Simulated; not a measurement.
C$_{28}$O: geometry relaxation (part 1 of 4)

The run: geometry relaxation of C$_{28}$O (defect cell, 29 atoms in the cell). Method and program: DFT PBE, scalar-relativistic, plane waves, PAW, no spin polarisation.

The structure derives from a Materials Project entry. It belongs to a series of runs on one base structure; here: O interstitial, charge +0, atoms relaxed.

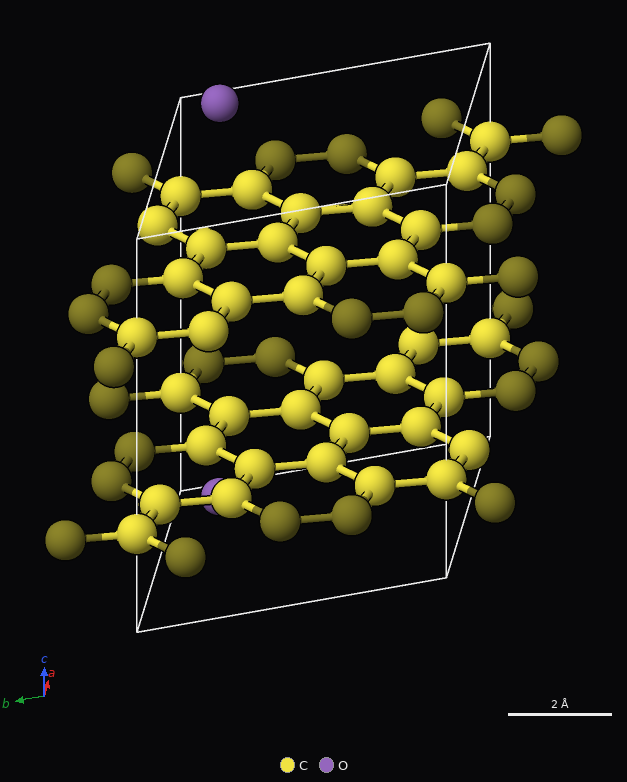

**Figure 1.** The starting structure (ball-and-stick view of the cell of the calculation, seen at an oblique angle; neighbours outside the cell are drawn fainter). An atom can appear more than once, as a periodic image.

## Key numbers

```csv
quantity,value
outcome,converged
electrons treated,118
free energy,−7590.4376 eV
Fermi energy,4.538 eV
gap on the k-point mesh,0.12 eV
final volume,312.21 Å³
largest force (length of the vector) at the end,0.017 eV/Å
hardware,"4 threads of Intel Xeon @ 2.90GHz (Ice Lake), 192 GiB of memory available, shared host"
wall time,5.4 min (CPU time 21 min)
peak memory,1.3 GiB
```

## The input
```yaml
crystal:
  lattice:
    - [6.1663319712, 2.1360800542, 0.0]
    - [-1.2332663942, -6.4082401623, 0.0]
    - [0.0, 0.0, -8.4654495156]
  atoms:
    - { symbol: C, position: [0.1428571429, 0.7142857143, 0.75] }
    - { symbol: C, position: [0.5714285714, 0.8571428571, 0.75] }
    - { symbol: C, position: [0.2857142857, 0.4285714286, 0.75] }
    - { symbol: C, position: [0.0, 0.0, 0.75] }
    - { symbol: C, position: [0.7142857143, 0.5714285714, 0.75] }
    - { symbol: C, position: [0.4285714286, 0.1428571429, 0.75] }
    - { symbol: C, position: [0.8571428571, 0.2857142857, 0.75] }
    - { symbol: C, position: [0.1428571429, 0.7142857143, 0.25] }
    - { symbol: C, position: [0.5714285714, 0.8571428571, 0.25] }
    - { symbol: C, position: [0.2857142857, 0.4285714286, 0.25] }
    - { symbol: C, position: [0.0, 0.0, 0.25] }
    - { symbol: C, position: [0.7142857143, 0.5714285714, 0.25] }
    - { symbol: C, position: [0.4285714286, 0.1428571429, 0.25] }
    - { symbol: C, position: [0.8571428571, 0.2857142857, 0.25] }
    - { symbol: C, position: [0.0952380952, 0.4761904762, 0.75] }
    - { symbol: C, position: [0.5238095238, 0.619047619, 0.75] }
    - { symbol: C, position: [0.2380952381, 0.1904761905, 0.75] }
    - { symbol: C, position: [0.9523809524, 0.7619047619, 0.75] }
    - { symbol: C, position: [0.6666666667, 0.3333333333, 0.75] }
    - { symbol: C, position: [0.380952381, 0.9047619048, 0.75] }
    - { symbol: C, position: [0.8095238095, 0.0476190476, 0.75] }
    - { symbol: C, position: [0.3333333333, 0.6666666667, 0.25] }
    - { symbol: C, position: [0.7619047619, 0.8095238095, 0.25] }
    - { symbol: C, position: [0.4761904762, 0.380952381, 0.25] }
    - { symbol: C, position: [0.1904761905, 0.9523809524, 0.25] }
    - { symbol: C, position: [0.9047619048, 0.5238095238, 0.25] }
    - { symbol: C, position: [0.619047619, 0.0952380952, 0.25] }
    - { symbol: C, position: [0.0476190476, 0.2380952381, 0.25] }
    - { symbol: O, position: [0.9231898005, 0.8624834689, -0.0056000508] }
basis:
  ecutwfc: 420
  xc_grid: 2
kpoints:
  mp_grid: { grid: [4, 4, 3], shift: [0.0, 0.0, 0.0] }
hamiltonian:
  xc: pbe
scf:
  occupations: { method: gaussian, width: 0.1 }
output:
  forces: true
  stress: false
  eigenvalues: true
  write_density: true
  write_potential: true
  elf: true
  volumetric_format: npy
relax:
  adjacent_minimum: "off"
  f_tol: 0.02
  max_steps: 60
```

Launched with:
```bash
dft run input.yaml --threads 4 --pin off --max-ram 10240MiB --backend cpu --events-out ev --progress --plain --runs-dir out
```

## Output
```
Engine: dft, x86_64-unknown-linux-gnu
Pseudopotentials: kind: paw
Pseudopotential: C, paw, valence charge 4, recommended cutoff 420 eV (normal), C.paw
Pseudopotential: O, paw, valence charge 6, recommended cutoff 420 eV (normal), O.paw
Functional definition: PBE
  parameter kappa = 0.804
  parameter beta = 0.06672455060314922
  exchange = pbe_x(kappa = kappa, mu = beta*pi^2/3)
  correlation = pbe_c(beta = beta)
Crystal: 29 atoms, lattice volume = 312.214 Å³
Basis set: ecut = 420 eV, 6089 PW (Γ), exchange–correlation on 90×90×120 points (8 copies of the dense FFT grid, shifted against one another)
Bands: 88, of which v1, the nominal top of the filled ones, is band 59 counted from 1 (58 counted from 0)
Symmetry: 1 space group operations
Space group: P1 (ITA 1), of the structure as read, at distance tolerance 6.8e-5 Å
k-points: 26 of 48 (time reversal used)
Non-local potential: C, projectors of the file, l = 0: 2, l = 1: 2, l = 2: 1
Non-local potential: O, projectors of the file, l = 0: 2, l = 1: 2, l = 2: 1
PAW form: soft (Blöchl's): semilocal exchange-correlation on the pseudo side does not see the compensation charge
PAW one-centre angular grid: C, 110 points (default); XC on 64 Gauss nodes
PAW one-centre angular grid: O, 110 points (default); XC on 64 Gauss nodes
Initial density: superposition of atomic densities (neutral atoms: chi_scale 0, normalization atom), corrected by the library's trained network
Initial wavefunctions: pseudopotential atomic-orbital guess
Functional: x = pbe(κ = 0.804, μ = 0.2195149727645171), c = pbe(β = 0.06672455060314922)
SCF iter   1: F=—  HF=-7588.971623 eV  |F-HF|=—  |Δ(HF+E_count)|=         —  Δρ=3.85e-2  dr2=8.36e0  ethr=1.77e-3  ⟨swp⟩=10.0  Hψ=12743  notcnv=0  defer=268
preconditioner: auto → LDOS  [metal: Δε(μ)=0.019 eV  Ē_g=14.980 eV  σ=0.100 eV  W_gap=0.11  n_scr=60 (ndim 8)  ℏωp=22.8 eV  f_vac=0.207  D(μ)=6.11/eV (n_scr^D=34)  β→1.0]
SCF iter   2: F=—  HF=-7588.313126 eV  |F-HF|=—  |Δ(HF+E_count)|=   6.58e-1  Δρ=2.12e-2  dr2=1.01e0  ethr=1.77e-3  ⟨swp⟩=2.0  Hψ=4189  notcnv=0  defer=549
SCF iter   3: F=—  HF=-7588.276156 eV  |F-HF|=—  |Δ(HF+E_count)|=   3.70e-2  Δρ=1.58e-2  dr2=5.81e-1  ethr=8.57e-4  ⟨swp⟩=2.0  Hψ=4191  notcnv=0  defer=539
SCF iter   4: F=—  HF=-7588.210533 eV  |F-HF|=—  |Δ(HF+E_count)|=   6.56e-2  Δρ=2.71e-3  dr2=1.25e-2  ethr=4.92e-4  ⟨swp⟩=2.0  Hψ=2187  notcnv=0  defer=539
SCF iter   5: F=—  HF=-7588.211199 eV  |F-HF|=—  |Δ(HF+E_count)|=   6.66e-4  Δρ=7.78e-4  dr2=1.20e-3  ethr=1.06e-5  ⟨swp⟩=2.2  Hψ=3819  notcnv=0  defer=547
SCF iter   6: F=—  HF=-7588.211460 eV  |F-HF|=—  |Δ(HF+E_count)|=   2.61e-4  Δρ=2.38e-4  dr2=1.62e-4  ethr=1.02e-6  ⟨swp⟩=2.0  Hψ=3128  notcnv=0  defer=547
SCF iter   7: F=—  HF=-7588.211481 eV  |F-HF|=—  |Δ(HF+E_count)|=   2.04e-5  Δρ=8.80e-5  dr2=2.55e-5  ethr=1.37e-7  ⟨swp⟩=2.1  Hψ=2901  notcnv=0  defer=547
SCF iter   8: F=-7588.211480 eV  HF=-7588.211483 eV  |F-HF|=2.31e-6  |Δ(HF+E_count)|=   1.85e-6  Δρ=2.76e-5  dr2=3.26e-6  ethr=8.47e-9  ⟨swp⟩=24.2  Hψ=24189  notcnv=0
SCF 1 converged in 8 iterations: F = -7588.211480 eV  dr2 = 3.26e-6
  greatest PAW one-centre occupation: 0.887 electrons in one spin orbital (limit 2), on the O atom at site 28 (counted from 0), in its partial waves of l = 0
relax step   1: F+E_penalty+E_count = -7588.21148031 eV  Δ(F+E_penalty+E_count) = +0.000e0 eV  max|allowed force component| = 9.458e-1 eV/Å  Δτ_max = 0.0000 Å  (8 SCF iters, dr2 threshold 1.00e-5 eV, accepted)
Initial density: handed on by an earlier stage of this run
Initial wavefunctions: those handed on with the density
iter 1 solved again at ethr=1.76e-3 eV; its pass at ethr=3.10e-3 eV (dr2=2.08e0 eV) is discarded
SCF iter   1: F=—  HF=-7589.077663 eV  |F-HF|=—  |Δ(HF+E_count)|=         —  Δρ=4.24e-2  dr2=2.10e0  ethr=1.76e-3  ⟨swp⟩=1.0  Hψ=10219  notcnv=0  defer=407
preconditioner: auto → LDOS  [insulator: Δε(μ)=0.141 eV  Ē_g=14.958 eV  σ=0.100 eV  W_gap=0.67  n_scr=60 (ndim 8)  ℏωp=22.8 eV  f_vac=0.210  D(μ)=1.23/eV (n_scr^D=2)  ε∞_Penn≈3.3  β→1.0]
SCF iter   2: F=—  HF=-7588.676848 eV  |F-HF|=—  |Δ(HF+E_count)|=   4.01e-1  Δρ=1.11e-2  dr2=3.40e-1  ethr=1.76e-3  ⟨swp⟩=2.0  Hψ=3594  notcnv=0  defer=414
SCF iter   3: F=—  HF=-7588.583393 eV  |F-HF|=—  |Δ(HF+E_count)|=   9.35e-2  Δρ=4.41e-3  dr2=8.81e-2  ethr=2.88e-4  ⟨swp⟩=2.0  Hψ=3964  notcnv=0  defer=546
SCF iter   4: F=—  HF=-7588.562047 eV  |F-HF|=—  |Δ(HF+E_count)|=   2.13e-2  Δρ=7.38e-4  dr2=1.43e-3  ethr=7.46e-5  ⟨swp⟩=2.0  Hψ=2978  notcnv=0  defer=546
SCF iter   5: F=—  HF=-7588.561593 eV  |F-HF|=—  |Δ(HF+E_count)|=   4.55e-4  Δρ=2.25e-4  dr2=1.79e-4  ethr=1.21e-6  ⟨swp⟩=2.0  Hψ=3304  notcnv=0  defer=546
SCF iter   6: F=-7588.561554 eV  HF=-7588.561555 eV  |F-HF|=7.06e-7  |Δ(HF+E_count)|=   3.78e-5  Δρ=5.92e-5  dr2=5.38e-6  ethr=4.74e-8  ⟨swp⟩=19.2  Hψ=23689  notcnv=0
SCF 2 converged in 6 iterations: F = -7588.561554 eV  dr2 = 5.38e-6
[... from here on the iterations of each SCF are left out, up to the last one ...]
relax step   2: F+E_penalty+E_count = -7588.56155420 eV  Δ(F+E_penalty+E_count) = -3.501e-1 eV  max|allowed force component| = 1.197e0 eV/Å  Δτ_max = 0.1546 Å  (6 SCF iters, dr2 threshold 5.59e-5 eV, accepted)
preconditioner: auto → LDOS  [insulator: Δε(μ)=0.111 eV  Ē_g=15.016 eV  σ=0.100 eV  W_gap=0.57  n_scr=60 (ndim 8)  ℏωp=22.8 eV  f_vac=0.216  D(μ)=1.01/eV (n_scr^D=2)  ε∞_Penn≈3.3  β→1.0]
SCF 3 converged in 6 iterations: F = -7589.097025 eV  dr2 = 3.14e-5
relax step   3: F+E_penalty+E_count = -7589.09702481 eV  Δ(F+E_penalty+E_count) = -5.355e-1 eV  max|allowed force component| = 2.695e0 eV/Å  Δτ_max = 0.1945 Å  (6 SCF iters, dr2 threshold 8.96e-5 eV, accepted)
preconditioner: auto → LDOS  [metal: Δε(μ)=0.065 eV  Ē_g=15.152 eV  σ=0.100 eV  W_gap=0.35  n_scr=60 (ndim 8)  ℏωp=22.8 eV  f_vac=0.218  D(μ)=1.25/eV (n_scr^D=2)  β→1.0]
SCF 4 converged in 6 iterations: F = -7589.910505 eV  dr2 = 6.33e-6
relax step   4: F+E_penalty+E_count = -7589.91050539 eV  Δ(F+E_penalty+E_count) = -8.135e-1 eV  max|allowed force component| = 2.614e0 eV/Å  Δτ_max = 0.1949 Å  (6 SCF iters, dr2 threshold 1.00e-4 eV, accepted)
preconditioner: auto → LDOS  [insulator: Δε(μ)=0.108 eV  Ē_g=15.392 eV  σ=0.100 eV  W_gap=0.56  n_scr=60 (ndim 8)  ℏωp=22.8 eV  f_vac=0.222  D(μ)=1.01/eV (n_scr^D=2)  ε∞_Penn≈3.2  β→1.0]
SCF 5 converged in 6 iterations: F = -7590.233034 eV  dr2 = 1.09e-5
relax step   5: F+E_penalty+E_count = -7590.23303355 eV  Δ(F+E_penalty+E_count) = -3.225e-1 eV  max|allowed force component| = 2.525e0 eV/Å  Δτ_max = 0.1950 Å  (6 SCF iters, dr2 threshold 1.00e-4 eV, accepted)
preconditioner: auto → LDOS  [metal: Δε(μ)=0.078 eV  Ē_g=15.290 eV  σ=0.100 eV  W_gap=0.42  n_scr=60 (ndim 8)  ℏωp=22.8 eV  f_vac=0.212  D(μ)=1.18/eV (n_scr^D=2)  β→1.0]
SCF 6 converged in 7 iterations: F = -7590.410321 eV  dr2 = 9.47e-6
relax step   6: F+E_penalty+E_count = -7590.41032066 eV  Δ(F+E_penalty+E_count) = -1.773e-1 eV  max|allowed force component| = 7.379e-1 eV/Å  Δτ_max = 0.1917 Å  (7 SCF iters, dr2 threshold 1.00e-4 eV, accepted)
preconditioner: auto → LDOS  [insulator: Δε(μ)=0.117 eV  Ē_g=15.319 eV  σ=0.100 eV  W_gap=0.59  n_scr=60 (ndim 8)  ℏωp=22.8 eV  f_vac=0.209  D(μ)=0.96/eV (n_scr^D=2)  ε∞_Penn≈3.2  β→1.0]
SCF 7 converged in 6 iterations: F = -7590.429926 eV  dr2 = 4.52e-5
relax step   7: F+E_penalty+E_count = -7590.42992563 eV  Δ(F+E_penalty+E_count) = -1.960e-2 eV  max|allowed force component| = 8.583e-2 eV/Å  Δτ_max = 0.0638 Å  (6 SCF iters, dr2 threshold 4.65e-5 eV, accepted)
preconditioner: auto → Resta (q_TF=auto, 2.320 Å⁻¹)  ε∞=3.2  [insulator: Δε(μ)=0.131 eV  Ē_g=15.321 eV  σ=0.100 eV  W_gap=0.65  n_scr=60 (ndim 8)  ℏωp=22.8 eV  f_vac=0.211  D(μ)=0.88/eV (n_scr^D=0)  ε∞_Penn≈3.2]
SCF 8 converged in 7 iterations: F = -7590.431601 eV  dr2 = 2.30e-7
relax step   8: F+E_penalty+E_count = -7590.43160072 eV  Δ(F+E_penalty+E_count) = -1.675e-3 eV  max|allowed force component| = 3.239e-2 eV/Å  Δτ_max = 0.0229 Å  (7 SCF iters, dr2 threshold 4.60e-7 eV, accepted)
preconditioner: auto → Resta (q_TF=auto, 2.320 Å⁻¹)  ε∞=3.2  [insulator: Δε(μ)=0.135 eV  Ē_g=15.316 eV  σ=0.100 eV  W_gap=0.66  n_scr=60 (ndim 8)  ℏωp=22.8 eV  f_vac=0.210  D(μ)=0.86/eV (n_scr^D=0)  ε∞_Penn≈3.2]
SCF 9 converged in 7 iterations: F = -7590.431849 eV  dr2 = 1.86e-8
relax step   9: F+E_penalty+E_count = -7590.43184891 eV  Δ(F+E_penalty+E_count) = -2.482e-4 eV  max|allowed force component| = 1.417e-2 eV/Å  Δτ_max = 0.0081 Å  (7 SCF iters, accepted)
preconditioner: auto → Resta (q_TF=auto, 2.320 Å⁻¹)  ε∞=3.2  [insulator: Δε(μ)=0.154 eV  Ē_g=15.320 eV  σ=0.100 eV  W_gap=0.72  n_scr=60 (ndim 8)  ℏωp=22.8 eV  f_vac=0.209  D(μ)=0.74/eV (n_scr^D=0)  ε∞_Penn≈3.2]
SCF 10 converged in 8 iterations: F = -7590.432512 eV  dr2 = 8.48e-8
relax step  10: F+E_penalty+E_count = -7590.43251180 eV  Δ(F+E_penalty+E_count) = -6.629e-4 eV  max|allowed force component| = 4.843e-2 eV/Å  Δτ_max = 0.0404 Å  (8 SCF iters, accepted)
preconditioner: auto → Resta (q_TF=auto, 2.320 Å⁻¹)  ε∞=3.2  [insulator: Δε(μ)=0.165 eV  Ē_g=15.319 eV  σ=0.100 eV  W_gap=0.76  n_scr=60 (ndim 8)  ℏωp=22.8 eV  f_vac=0.209  D(μ)=0.68/eV (n_scr^D=0)  ε∞_Penn≈3.2]
SCF 11 converged in 7 iterations: F = -7590.433217 eV  dr2 = 8.33e-8
relax step  11: F+E_penalty+E_count = -7590.43321679 eV  Δ(F+E_penalty+E_count) = -7.050e-4 eV  max|allowed force component| = 8.634e-2 eV/Å  Δτ_max = 0.0527 Å  (7 SCF iters, dr2 threshold 4.49e-7 eV, accepted)
preconditioner: auto → Resta (q_TF=auto, 2.320 Å⁻¹)  ε∞=3.2  [insulator: Δε(μ)=0.217 eV  Ē_g=15.335 eV  σ=0.100 eV  W_gap=0.87  n_scr=60 (ndim 8)  ℏωp=22.8 eV  f_vac=0.209  D(μ)=0.41/eV (n_scr^D=0)  ε∞_Penn≈3.2]
SCF 12 converged in 7 iterations: F = -7590.434820 eV  dr2 = 6.69e-6
relax step  12: F+E_penalty+E_count = -7590.43481963 eV  Δ(F+E_penalty+E_count) = -1.603e-3 eV  max|allowed force component| = 1.777e-1 eV/Å  Δτ_max = 0.1951 Å  (7 SCF iters, dr2 threshold 7.46e-6 eV, accepted)
preconditioner: auto → Resta (q_TF=auto, 2.320 Å⁻¹)  ε∞=3.2  [insulator: Δε(μ)=0.173 eV  Ē_g=15.324 eV  σ=0.100 eV  W_gap=0.78  n_scr=60 (ndim 8)  ℏωp=22.8 eV  f_vac=0.209  D(μ)=0.63/eV (n_scr^D=0)  ε∞_Penn≈3.2]
SCF 13 converged in 6 iterations: F = -7590.436042 eV  dr2 = 3.71e-6
relax step  13: F+E_penalty+E_count = -7590.43604182 eV  Δ(F+E_penalty+E_count) = -1.222e-3 eV  max|allowed force component| = 1.572e-1 eV/Å  Δτ_max = 0.0886 Å  (6 SCF iters, dr2 threshold 3.16e-5 eV, accepted)
preconditioner: auto → Resta (q_TF=auto, 2.320 Å⁻¹)  ε∞=3.2  [insulator: Δε(μ)=0.124 eV  Ē_g=15.322 eV  σ=0.100 eV  W_gap=0.62  n_scr=60 (ndim 8)  ℏωp=22.8 eV  f_vac=0.211  D(μ)=0.91/eV (n_scr^D=0)  ε∞_Penn≈3.2]
SCF 14 converged in 5 iterations: F = -7590.437396 eV  dr2 = 1.07e-5
relax step  14: F+E_penalty+E_count = -7590.43739648 eV  Δ(F+E_penalty+E_count) = -1.355e-3 eV  max|allowed force component| = 2.478e-2 eV/Å  Δτ_max = 0.0205 Å  (5 SCF iters, dr2 threshold 1.93e-5 eV, accepted)
preconditioner: auto → Resta (q_TF=auto, 2.320 Å⁻¹)  ε∞=3.2  [insulator: Δε(μ)=0.128 eV  Ē_g=15.315 eV  σ=0.100 eV  W_gap=0.63  n_scr=60 (ndim 8)  ℏωp=22.8 eV  f_vac=0.210  D(μ)=0.89/eV (n_scr^D=0)  ε∞_Penn≈3.2]
SCF 15 converged in 4 iterations: F = -7590.437399 eV  dr2 = 3.51e-8
relax step  15: F+E_penalty+E_count = -7590.43739897 eV  Δ(F+E_penalty+E_count) = -2.495e-6 eV  max|allowed force component| = 2.392e-2 eV/Å  Δτ_max = 0.0000 Å  (4 SCF iters, accepted)
preconditioner: auto → Resta (q_TF=auto, 2.320 Å⁻¹)  ε∞=3.2  [insulator: Δε(μ)=0.126 eV  Ē_g=15.322 eV  σ=0.100 eV  W_gap=0.63  n_scr=60 (ndim 8)  ℏωp=22.8 eV  f_vac=0.209  D(μ)=0.90/eV (n_scr^D=0)  ε∞_Penn≈3.2]
SCF 16 converged in 7 iterations: F = -7590.437585 eV  dr2 = 9.65e-8
relax step  16: F+E_penalty+E_count = -7590.43758509 eV  Δ(F+E_penalty+E_count) = -1.861e-4 eV  max|allowed force component| = 2.462e-2 eV/Å  Δτ_max = 0.0379 Å  (7 SCF iters, accepted)
preconditioner: auto → Resta (q_TF=auto, 2.320 Å⁻¹)  ε∞=3.2  [insulator: Δε(μ)=0.122 eV  Ē_g=15.321 eV  σ=0.100 eV  W_gap=0.61  n_scr=60 (ndim 8)  ℏωp=22.8 eV  f_vac=0.209  D(μ)=0.92/eV (n_scr^D=0)  ε∞_Penn≈3.2]
SCF 17 converged in 6 iterations: F = -7590.437626 eV  dr2 = 2.20e-7
relax step  17: F+E_penalty+E_count = -7590.43762554 eV  Δ(F+E_penalty+E_count) = -4.044e-5 eV  max|allowed force component| = 1.590e-2 eV/Å  Δτ_max = 0.0211 Å  (6 SCF iters, dr2 threshold 5.65e-7 eV, accepted)
iter 1 solved again at ethr=1.88e-10 eV; its pass at ethr=3.10e-3 eV (dr2=2.22e-7 eV) is discarded
SCF iter   1: F=—  HF=-7590.437638 eV  |F-HF|=—  |Δ(HF+E_count)|=         —  Δρ=9.38e-6  dr2=2.22e-7  ethr=1.88e-10  ⟨swp⟩=2.0  Hψ=6178  notcnv=0
preconditioner: auto → Resta (q_TF=auto, 2.320 Å⁻¹)  ε∞=3.2  [insulator: Δε(μ)=0.122 eV  Ē_g=15.315 eV  σ=0.100 eV  W_gap=0.61  n_scr=60 (ndim 8)  ℏωp=22.8 eV  f_vac=0.209  D(μ)=0.92/eV (n_scr^D=0)  ε∞_Penn≈3.2]
SCF iter   2: F=-7590.437626 eV  HF=-7590.437626 eV  |F-HF|=4.19e-8  |Δ(HF+E_count)|=   1.28e-5  Δρ=4.50e-6  dr2=4.30e-8  ethr=8.47e-11  ⟨swp⟩=8.0  Hψ=16045  notcnv=0
SCF 18 converged in 2 iterations: F = -7590.437626 eV  dr2 = 4.30e-8
relax step  18: F+E_penalty+E_count = -7590.43762561 eV  Δ(F+E_penalty+E_count) = -7.402e-8 eV  max|allowed force component| = 1.609e-2 eV/Å  Δτ_max = 0.0000 Å  (2 SCF iters, accepted)
```

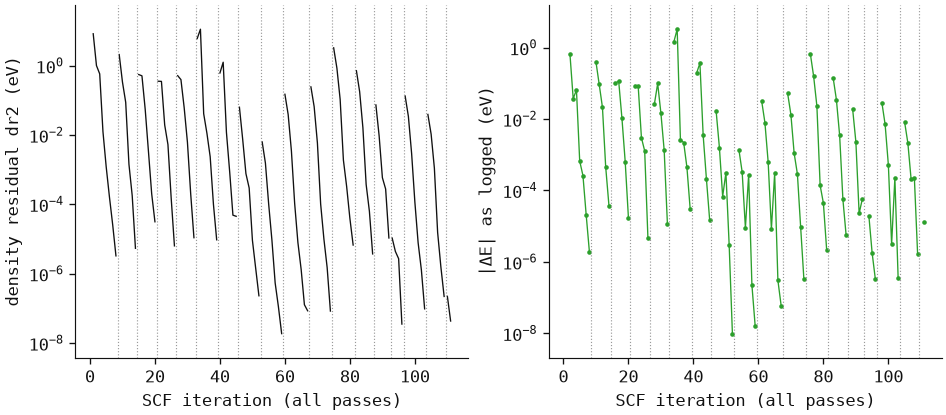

**Figure 2.** Convergence of the self-consistent field: density residual dr2 and size of the energy change against the SCF iteration. The dotted lines part the SCF passes of the relaxation: geometry steps, rejected trials and re-solves on a re-selected basis. The 18 passes take 2 to 8 iterations each, 111 in all.
